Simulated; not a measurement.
## Energy of Ba along an even scaling of the cell

System: Ba (Fm-3m, 1 atom in the cell).
Method: Kohn-Sham DFT of a periodic cell, PBE, built-in PAW, no spin polarisation.

The 5 runs differ only in the geometry, by an even scaling of the cell at fixed fractional positions. The structure derives from a Materials Project entry.

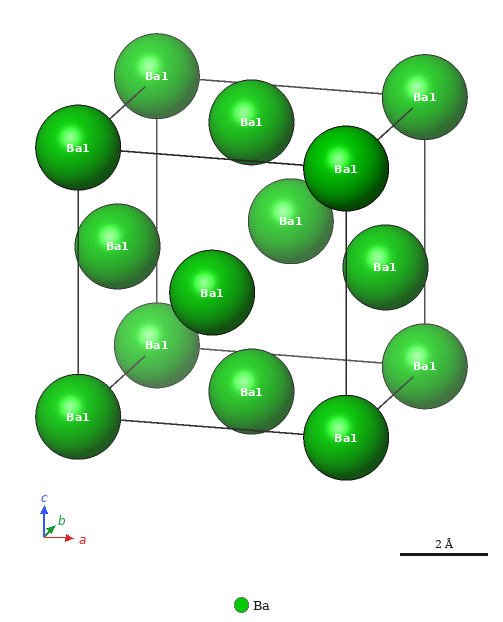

Figure 1. The structure of run 3 (spheres-only view of the cell 4 times as large as that of the calculation, set on its symmetry axes, seen slightly off an axis; atoms are numbered from 1 in the order of the input).

### Input of run 3
```yaml
crystal:
  lattice:
    - [0.0, 3.2326650028, 3.2326650028]
    - [3.2326650028, 0.0, 3.2326650028]
    - [3.2326650028, 3.2326650028, 0.0]
  atoms:
    - { symbol: Ba, position: [0.0, 0.0, 0.0] }
hamiltonian:
  xc: pbe
  pseudopotentials: { kind: paw }
kpoints:
  mp_grid: { grid: [7, 7, 7] }
scf:
  occupations: { method: fermi_dirac, width: 0.05 }
output:
  forces: true
  stress: true
  eigenvalues: true
```

Command:
```bash
dft run input.yaml --threads 1 --pin off --max-ram 2560MiB --backend cpu --events-out ev --progress --plain --runs-dir out
```

Lattice vectors (Å) and fractional positions of run 3:
```
   0.000000    3.232665    3.232665
   3.232665    0.000000    3.232665
   3.232665    3.232665    0.000000
Ba  0.000000  0.000000  0.000000
```

Run 2 differs from it as follows:
```diff
-    - [0.0, 3.2326650028, 3.2326650028]
-    - [3.2326650028, 0.0, 3.2326650028]
-    - [3.2326650028, 3.2326650028, 0.0]
+    - [0.0, 3.2109686108, 3.2109686108]
+    - [3.2109686108, 0.0, 3.2109686108]
+    - [3.2109686108, 3.2109686108, 0.0]
```

### Results, with one run withheld

| run | volume per atom (Å³) | free energy per atom, from the lowest run given (meV) | pressure (GPa) |
| --- | --- | --- | --- |
| 1 | 64.861 | 0.00 | 0.00 |
| 2 | 66.212 | ? | ? |
| 3 | 67.563 | 3.00 | −0.34 |
| 4 | 68.915 | 6.52 | −0.49 |
| 5 | 71.617 | 17.11 | −0.76 |

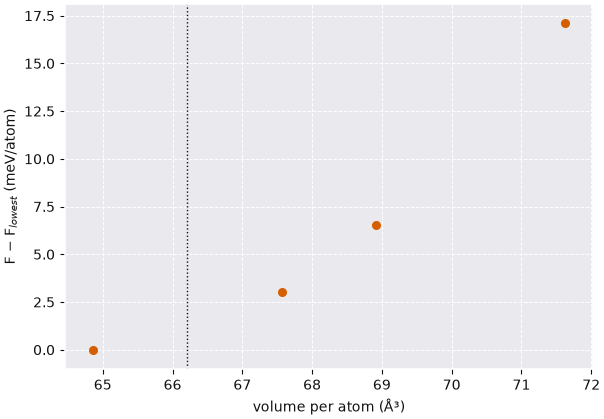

Figure 2. Free energy per atom of the runs given; the dotted line marks run 2.

Fit the runs given and predict run 2.

A quadratic polynomial in V^(−2/3) (the Birch–Murnaghan form), fitted to the 4 runs given, misses them by at most 0.02 meV per atom. With x = V^(−2/3) − 0.05993 Å⁻², it reads F = 4.3987 − 4398.1 x + 1.1e+06 x² (meV per atom). At run 2 it gives 0.76 meV per atom, and the run itself gives 0.79. The slope of the fit gives a pressure −dF/dV of −0.18 GPa there, and the run prints −0.18 GPa. The fit has its minimum at 64.887 Å³ per atom, where V d²F/dV² gives 9.26 GPa: the bulk modulus at this level, since symmetry fixes the shape and the positions.

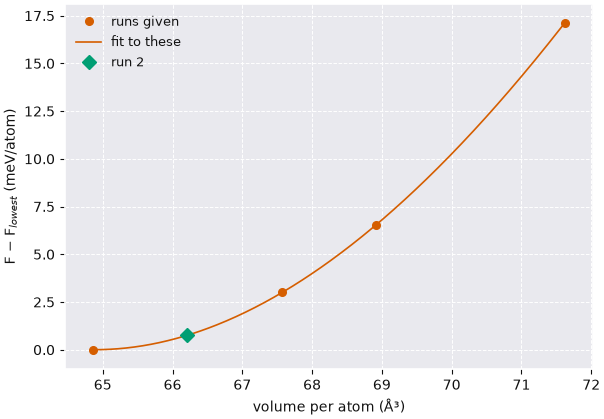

Figure 3. The fit and the withheld run.

### Output, shortened to warnings, some set-up lines, iterations and results (run 2)
```
Basis set: ecut = 420 eV, 1291 PW (Γ), exchange–correlation on 64×64×64 points (8 copies of the dense FFT grid, shifted against one another)
Symmetry: 48 space group operations
k-points: 20 of 343
Initial density: superposition of atomic densities (neutral atoms: chi_scale 0, normalization atom), corrected by the library's trained network
[...]
SCF iter   1: F=—  HF=-5949.529041 eV  |F-HF|=—  |Δ(HF+E_count)|=         —  Δρ=1.18e-3  dr2=1.40e-3  ethr=1.77e-3  ⟨swp⟩=7.5  Hψ=1765  notcnv=0
SCF iter   2: F=—  HF=-5949.529166 eV  |F-HF|=—  |Δ(HF+E_count)|=   1.24e-4  Δρ=7.73e-4  dr2=6.55e-4  ethr=1.40e-5  ⟨swp⟩=2.7  Hψ=425  notcnv=0
SCF iter   3: F=—  HF=-5949.529109 eV  |F-HF|=—  |Δ(HF+E_count)|=   5.74e-5  Δρ=1.52e-4  dr2=2.77e-5  ethr=6.55e-6  ⟨swp⟩=1.1  Hψ=182  notcnv=0
SCF iter   4: F=—  HF=-5949.529105 eV  |F-HF|=—  |Δ(HF+E_count)|=   3.72e-6  Δρ=3.96e-5  dr2=9.45e-7  ethr=2.77e-7  ⟨swp⟩=2.4  Hψ=263  notcnv=0
SCF iter   5: F=-5949.529105 eV  HF=-5949.529105 eV  |F-HF|=4.61e-8  |Δ(HF+E_count)|=   4.36e-7  Δρ=1.12e-5  dr2=6.83e-8  ethr=9.45e-9  ⟨swp⟩=3.0  Hψ=274  notcnv=0
SCF iter   6: F=-5949.529105 eV  HF=-5949.529105 eV  |F-HF|=5.08e-10  |Δ(HF+E_count)|=   5.70e-8  Δρ=1.79e-6  dr2=3.10e-9  ethr=6.83e-10  ⟨swp⟩=3.8  Hψ=859  notcnv=0
SCF 1 converged in 6 iterations: F = -5949.529105 eV  dr2 = 3.10e-9
SCF converged after 6 iterations
Free energy (F): -5949.529105 eV
Harris-Foulkes:  -5949.529105 eV  (|F-HF|=5.08e-10)
Internal energy: -5949.517376 eV  (E = F + TS)
E sigma→0 (E₀):  -5949.523241 eV
Entropy (-TS):   -0.011729 eV (-11.729 meV/atom)
Fermi energy:    5.494100 eV
--- Per-component energies (eV) ---
  E_band       = -89.136760
  E_kinetic    = 166.032711
  E_local      = -389.767003  (includes V_loc(G=0)·N_el)
  E_nonlocal   = 57.055406
  E_hartree    = 123.290089
  E_xc         = -166.296439
  E_vxc        = -133.280479  (∫ρ·V_xc dr)
  E_paw        = -5225.809764  (= ΣΔE_a)
  E_vpaw       = -35.756607  (= ΣTr[D̂ρ^β])
  E_aug_tail   = -0.000002  (compensation charges beyond the density's cutoff)
  E_ewald      = -514.022375
  E_smearing   = -0.011729  (= −TS)
  E_closure    = 0.000000  (closes the sum)
  Σ components = -5949.529105   (vs F -5949.529105, Δ=0.00e0)
--- Forces (eV/Å), atoms counted from 1 ---
  atom   1  Ba    -0.00000000    -0.00000000    -0.00000000
  max |Σ_I F_I| component: 6.37e-32 eV/Å
--- Stress (GPa, compression-positive) ---
       -0.179813      -0.000000      -0.000000
       -0.000000      -0.179813       0.000000
       -0.000000      -0.000000      -0.179813
  P = ⅓ Tr σ = -0.1798 GPa (-1.798 kbar)
```

Cost: 5 timed runs behind this (PBE single point) took 0.8 to 0.91 s of wall time each (median 0.84 s), on one thread of Intel Xeon at 2.3 GHz. The hosts were shared, so the times are rough. The program was a development build.
